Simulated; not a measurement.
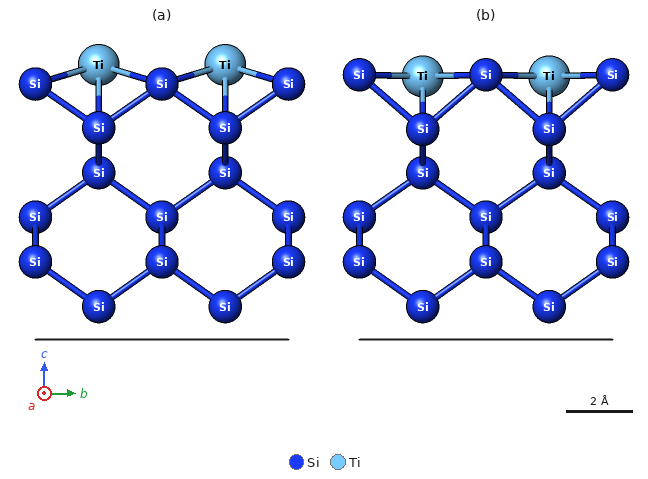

The structure of a slab of composition TiSi$_{6}$ before (left) and after (right) a constrained relaxation, at one scale.

A ball-and-stick model of the 2 × 2 repeat of the cell, outlined in the plane, without the vacuum, seen along the a axis.

3 atoms are held fixed.

Theory: DFT PBEsol, scalar-relativistic, plane waves, PAW; settings changed.

Input file:
```yaml
crystal:
  lattice:
    - [3.8417168286, 0.0, 0.0]
    - [0.0, 3.8417168286, 0.0]
    - [0.0, 0.0, 25.7912600522]
  atoms:
    - { symbol: Si, position: [0.0, 0.5, 0.3295690084] }
    - { symbol: Si, position: [0.0, 0.0, 0.3822322752] }
    - { symbol: Si, position: [0.5, 0.0, 0.4348955421] }
    - { symbol: Si, position: [0.5, 0.5, 0.4872505127] }
    - { symbol: Si, position: [0.0, 0.5, 0.5400001606] }
    - { symbol: Si, position: [0.0, 0.0, 0.5916358895] }
    - { symbol: Ti, position: [0.5, 0.5, 0.6141241277], spin: 2.0 }
basis:
  ecutwfc: 420
kpoints:
  mp_grid: { grid: [8, 8, 1] }
hamiltonian:
  xc: pbesol
scf:
  occupations: { method: tetrahedron_uncorrected }
  lower_state_search: light
output:
  forces: true
  eigenvalues: true
magnetization:
  spin_polarized: true
relax:
  adjacent_minimum: "off"
  f_tol: 0.03
  max_steps: 70
  constraints: [{ sites: [0, 1, 2] }]
efield:
  axis: 3
  dipole_correction: true
  ramp_width: 0.04
```

Launched with:
```bash
dft run input.yaml --threads 2 --pin off --max-ram 5120MiB --backend cpu --events-out ev --progress --plain --runs-dir out
```

What changed between the two?

Ti7 moves most: 0.35 Å along the normal (−c). Largest moves by element: Ti 0.35 Å, Si 0.28 Å. The cell doesn't change. Some distances before and after: Si4–Ti7 3.272 → 2.931 Å, Si5–Ti7 2.710 → 2.507 Å, Si5–Si6 2.337 → 2.538 Å, Si6–Ti7 2.778 → 2.717 Å. Among the angles between lasting bonds that change: Ti7–Si6–Ti7 155.9° → 178.0°, Si5–Si6–Si5 110.5° → 98.4°, Si5–Si6–Ti7 133.4° → 121.6°. Over 5 geometry steps the energy falls by 0.580 eV per cell of the calculation. The largest force component left free by the constraints goes from 1.7 to 0.0015 eV/Å. The program noted that the starting moments weren't kept. The run took 89 s on 2 threads of Intel(R) Xeon(R) 6975P-C (Granite Rapids), with other jobs on the host, peak memory 0.85 GiB.
